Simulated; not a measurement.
# BaTiO3: single-point calculation

BaTiO3 (Amm2, 5 atoms in the cell), computed with DFT, PBE, plane waves, PAW, no spin polarisation.

The structure derives from an entry of the Crystallography Open Database. Some settings of this run were made unusual or wrong on purpose.

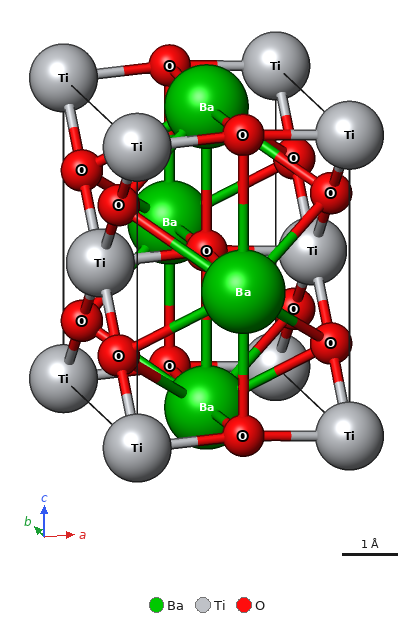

*The input geometry (ball-and-stick view of the cell 2 times as large as that of the calculation, set on its symmetry axes, seen slightly off an axis).*

The input
```yaml
crystal:
  lattice:
    - [4.0192501416, 0.0, 0.0]
    - [0.0, 4.0192501416, 0.0]
    - [0.0, 0.0, 4.0192501416]
  atoms:
    - { symbol: Ba, position: [0.5, 0.5, 0.5] }
    - { symbol: Ti, position: [0.0, 0.0, 0.0] }
    - { symbol: O, position: [0.5, 0.0211116031, 0.0211116031] }
    - { symbol: O, position: [0.0, 0.5, 0.0] }
    - { symbol: O, position: [0.0, 0.0, 0.5] }
basis:
  ecutwfc: 420
kpoints:
  mp_grid: { grid: [8, 7, 9] }
hamiltonian:
  xc: pbe
scf:
  occupations: { method: gaussian, width: 0.05 }
  max_iter: 100
output:
  forces: true
  eigenvalues: true
  stress: true
```

Run as:
```bash
dft run input.yaml --threads 1 --pin off --max-ram 2560MiB --backend cpu --events-out ev --progress --plain --runs-dir out
```

The program's output
```
Warning: crystal.symmetry: narrowed to the stabiliser of the k-point mesh — unitary ops 4 → 2; excluded 2 operations that carry a point of the 8×7×9 mesh (shift [0, 0, 0]) off the mesh (the run samples exactly the mesh kpoints.mp_grid names, as under crystal.symmetry.detect: false, and its converged state has the mesh's symmetry, not the crystal's; ε∞, the Born charges and the force constants of a linear response (`dielectric:` by the response, `phonons.method: dfpt`) are averaged over those of the crystal's operations that the state keeps within a tolerance, where `mesh_tensors`, `unaveraged_element` or `gamma_mean_max_change_ev_ang2` stands beside them; a row that `dielectric.field_direction` solves alone is averaged likewise, with nothing beside; a Γ-centred mesh of equal divisions is mapped onto itself by every operation and keeps the whole group, as does a half-shifted one under kpoints.further_shifts: images)
Engine: dft, aarch64-unknown-linux-gnu
Pseudopotentials: kind: paw
Pseudopotential: Ba, paw, valence charge 10, recommended cutoff 420 eV (normal), Ba.paw
Pseudopotential: Ti, paw, valence charge 12, recommended cutoff 420 eV (normal), Ti.paw
Pseudopotential: O, paw, valence charge 6, recommended cutoff 420 eV (normal), O.paw
Functional definition: PBE
  parameter kappa = 0.804
  parameter beta = 0.06672455060314922
  exchange = pbe_x(kappa = kappa, mu = beta*pi^2/3)
  correlation = pbe_c(beta = beta)
Crystal: 5 atoms, lattice volume = 64.928 Å³
Basis set: ecut = 420 eV, 1309 PW (Γ), exchange–correlation on 54×54×54 points (8 copies of the dense FFT grid, shifted against one another)
Bands: 25, of which v1, the nominal top of the filled ones, is band 20 counted from 1 (19 counted from 0)
Symmetry: 2 space group operations
k-points: 160 of 504 (time reversal used)
Non-local potential: Ba, projectors of the file, l = 0: 3, l = 1: 2, l = 2: 2, l = 3: 2
Non-local potential: Ti, projectors of the file, l = 0: 3, l = 1: 2, l = 2: 3, l = 3: 1
Non-local potential: O, projectors of the file, l = 0: 2, l = 1: 2, l = 2: 1
PAW form: soft (Blöchl's): semilocal exchange-correlation on the pseudo side does not see the compensation charge
PAW one-centre angular grid: Ba, 194 points (default); XC on 64 Gauss nodes
PAW one-centre angular grid: Ti, 590 points (default); XC on 64 Gauss nodes
PAW one-centre angular grid: O, 110 points (default); XC on 64 Gauss nodes
Initial density: superposition of atomic densities (neutral atoms: chi_scale 0, normalization atom), corrected by the library's trained network
Initial wavefunctions: pseudopotential atomic-orbital guess
Functional: x = pbe(κ = 0.804, μ = 0.2195149727645171), c = pbe(β = 0.06672455060314922)
SCF iter   1: F=—  HF=-10159.527433 eV  |F-HF|=—  |Δ(HF+E_count)|=         —  Δρ=1.60e-3  dr2=9.44e-4  ethr=1.77e-3  ⟨swp⟩=6.0  Hψ=19909  notcnv=0
preconditioner: auto → Resta (q_TF=auto, 2.517 Å⁻¹)  ε∞=5.9  [insulator: Δε(μ)=1.779 eV  Ē_g=11.726 eV  σ=0.050 eV  W_gap=1.00  n_scr=18 (ndim 8)  ℏωp=26.1 eV  f_vac=0.000  D(μ)=0.00/eV (n_scr^D=0)  ε∞_Penn≈5.9]
SCF iter   2: F=—  HF=-10159.527720 eV  |F-HF|=—  |Δ(HF+E_count)|=   2.87e-4  Δρ=7.72e-4  dr2=2.29e-4  ethr=2.36e-6  ⟨swp⟩=2.0  Hψ=8109  notcnv=0
SCF iter   3: F=—  HF=-10159.527858 eV  |F-HF|=—  |Δ(HF+E_count)|=   1.37e-4  Δρ=1.12e-4  dr2=1.38e-5  ethr=5.73e-7  ⟨swp⟩=3.0  Hψ=6588  notcnv=0
SCF iter   4: F=—  HF=-10159.528641 eV  |F-HF|=—  |Δ(HF+E_count)|=   7.83e-4  Δρ=4.25e-5  dr2=6.73e-7  ethr=3.46e-8  ⟨swp⟩=2.0  Hψ=6848  notcnv=0
iter 5 did not close the SCF: its close was put off for the readings that it lacked (scf_convergence_deferred on its scf_iter line)
SCF iter   5: F=-10159.528641 eV  HF=-10159.528641 eV  |F-HF|=1.38e-8  |Δ(HF+E_count)|=   1.61e-7  Δρ=8.09e-6  dr2=3.85e-8  ethr=1.68e-9  ⟨swp⟩=2.1  Hψ=6772  notcnv=0
SCF iter   6: F=-10159.528641 eV  HF=-10159.528641 eV  |F-HF|=7.24e-10  |Δ(HF+E_count)|=   2.34e-9  Δρ=3.59e-6  dr2=4.99e-9  ethr=9.62e-11  ⟨swp⟩=7.2  Hψ=19333  notcnv=0
SCF 1 converged in 6 iterations: F = -10159.528641 eV  dr2 = 4.99e-9
  greatest PAW one-centre occupation: 0.999 electrons in one spin orbital (limit 2), on the Ti atom at site 1 (counted from 0), in its partial waves of l = 0
```

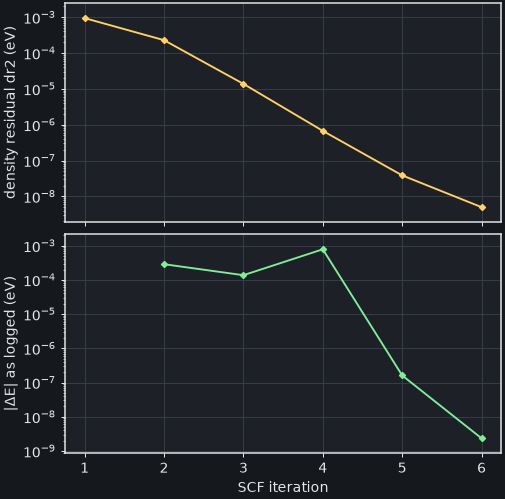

*Convergence of the self-consistent field: density residual dr2 and size of the energy change against the SCF iteration.*

The residual falls at every step.

```
SCF converged after 6 iterations
Free energy (F): -10159.528641 eV
Harris-Foulkes:  -10159.528641 eV  (|F-HF|=7.24e-10)
Internal energy: -10159.528641 eV  (E = F + TS)
E sigma→0 (E₀):  -10159.528641 eV
Fermi energy:    11.011149 eV
--- Per-component energies (eV) ---
  E_band       = -147.389391
  E_kinetic    = 968.497982
  E_local      = -2108.380227  (includes V_loc(G=0)·N_el)
  E_nonlocal   = 203.353142
  E_hartree    = 821.662136
  E_xc         = -491.135553
  E_vxc        = -545.687736  (∫ρ·V_xc dr)
  E_paw        = -6744.225950  (= ΣΔE_a)
  E_vpaw       = -308.506210  (= ΣTr[D̂ρ^β])
  E_aug_tail   = 0.007426  (compensation charges beyond the density's cutoff)
  E_ewald      = -2809.307598
  E_smearing   = -0.000000  (= −TS)
  E_closure    = 0.000000  (closes the sum)
  Σ components = -10159.528641   (vs F -10159.528641, Δ=0.00e0)
--- Forces (eV/Å), atoms counted from 1 ---
  atom   1  Ba     0.00000000     0.05536625     0.05537215
  atom   2  Ti     0.00000000     0.06564504     0.06569262
  atom   3  O      0.00000000    -0.45113589    -0.45113043
  atom   4  O      0.00000000     0.38070774    -0.05061387
  atom   5  O      0.00000000    -0.05058003     0.38068280
  max |Σ_I F_I| component: 3.27e-6 eV/Å
--- Stress (GPa, compression-positive) ---
       -0.068771       0.000000       0.000000
        0.000000       0.111754       0.070326
        0.000000       0.070326       0.110140
  P = ⅓ Tr σ = 0.0510 GPa (0.510 kbar)
--- Band table (eV; the first three rows and the last of 160) ---
  k-point 0: bands = ["-46.4794", "-22.6927", "-22.6919", "-22.6918", "-14.5278", "-6.6898", "-6.0187", "-6.0093", "0.2811", "0.2811", "0.2848", "7.8238", "7.8550", "7.8642", "9.0132", "9.0295", "9.0350", "9.9590", "9.9858", "10.0017", "11.9073", "11.9218", "12.0176", "14.0054", "14.0292"]
  k-point 1: bands = ["-46.4793", "-22.6979", "-22.6919", "-22.6916", "-14.5147", "-6.6935", "-6.0224", "-5.9946", "0.2944", "0.2996", "0.3364", "7.6575", "7.7913", "7.8289", "8.8710", "8.8997", "8.9428", "9.6813", "9.8806", "9.9037", "11.9589", "12.1658", "12.2162", "14.0229", "14.3556"]
  k-point 2: bands = ["-46.4791", "-22.7122", "-22.6914", "-22.6911", "-14.4812", "-6.7349", "-6.0068", "-5.9445", "0.3413", "0.3475", "0.4531", "7.1533", "7.6861", "7.7266", "8.6124", "8.6328", "8.7104", "9.0788", "9.7168", "9.7230", "12.0020", "12.6973", "12.7282", "14.0236", "15.0333"]
  k-point 159: bands = ["-46.4778", "-22.7364", "-22.7348", "-22.6940", "-14.3357", "-6.3118", "-5.9420", "-5.9358", "0.1630", "0.1801", "0.5066", "5.9526", "6.4165", "6.4535", "7.5666", "7.6493", "8.1464", "9.3109", "9.3178", "10.0565", "13.6080", "13.6358", "13.9853", "15.1956", "17.5331"]
```

What the run reported

- outcome: converged
- space group (tolerance 0.01 Å): Amm2 (38)
- electrons treated: 40
- free energy: −10159.5286 eV
- Fermi energy: 11.011 eV
- gap on the k-point mesh: 1.79 eV
- pressure: 0.05 GPa
- largest force (length of the vector): 0.638 eV/Å
- hardware: 1 thread of Arm Neoverse V2, 112 GiB of memory available, shared host
- wall time: 29 s
- peak memory: 0.52 GiB

Notes

This input holds a deliberate fault: a mesh that breaks the symmetry (`kpoints.mp_grid.grid`). It hardly changed the energy here: the run converged to that of the sound run within 1 meV per atom. The program warns: the k-point mesh lowers the symmetry that the run can use.
